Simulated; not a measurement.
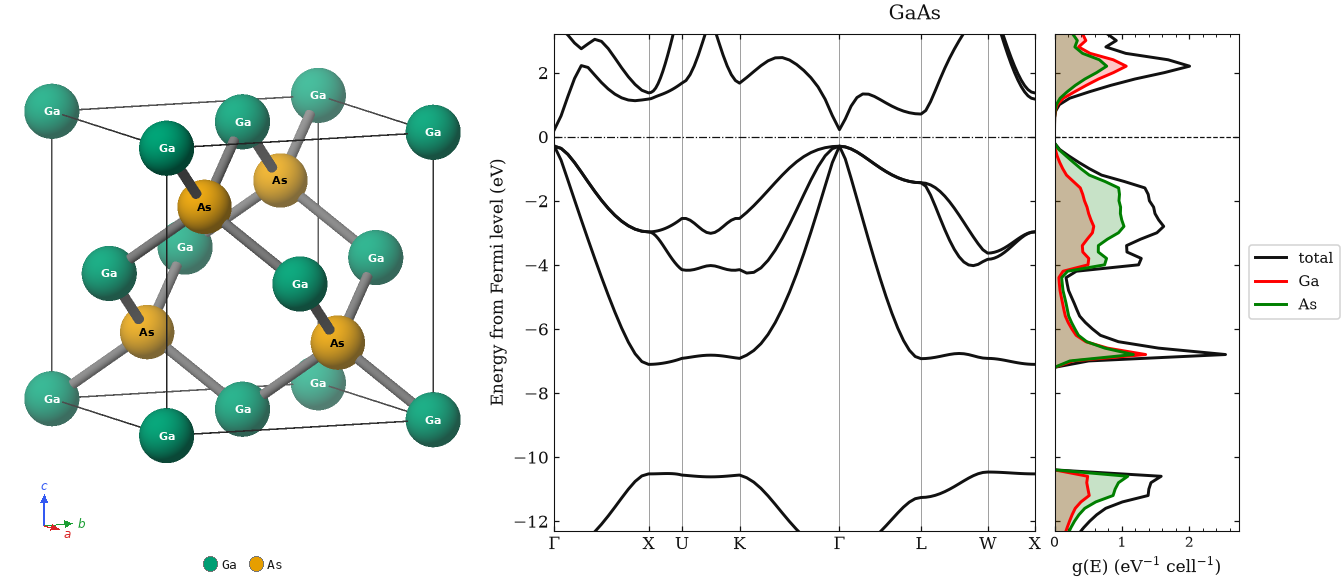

Band structure and density of states, beside the structure. Energies are counted from the Fermi level. The path runs straight from each named point to the next. The partial curves are projected on Löwdin-orthogonalised atomic shells.

Input of the run:

```
crystal:
  lattice:
    - [0.0, 2.82685, 2.82685]
    - [2.82685, 0.0, 2.82685]
    - [2.82685, 2.82685, 0.0]
  atoms:
    - { symbol: Ga, position: [0.0, 0.0, 0.0] }
    - { symbol: As, position: [0.75, 0.75, 0.75] }
kpoints:
  mp_grid: { grid: [11, 11, 11] }
  band_path:
    path:
      - [0.0, 0.0, 0.0]
      - [-0.5, -0.5, 0.0]
      - [-0.375, -0.375, 0.25]
      - [-0.375, 0.0, 0.375]
      - [0.0, 0.0, 0.0]
      - [0.0, 0.0, 0.5]
      - [-0.5, -0.25, 0.25]
      - [-0.5, -0.5, 0.0]
    npoints: 14
scf:
  occupations: { method: fermi_dirac, width: 0.05 }
hamiltonian:
  xc: pbe
  pseudopotentials: { kind: paw }
output:
  forces: true
  stress: true
  eigenvalues: true
  efg: { contact_densities: true }
  populations: true
  bader: true
  dos: { projected: true, de: 0.2, e_range: [-14, 8] }
  write_density: true
  write_potential: true
  elf: true
  volumetric_format: npy
```

Launched with:
```bash
dft run input.yaml --threads 1 --pin off --max-ram 2048MiB --backend cpu --events-out ev --progress --plain --runs-dir out
```

What does the band structure say about the gap?

The bands leave a gap. The gap along this path is 0.52 eV and direct: both edges lie at Γ.

How many bands meet at the valence-band top?

Three bands meet at the valence-band top at Γ: it is triply degenerate (spin aside).

Cost: a run of the calculation behind this (2 atoms in its input) took 29 s (wall time) on one thread of Arm Neoverse V1, with a peak memory of 0.39 GiB. The host was shared, and the program was a development build.
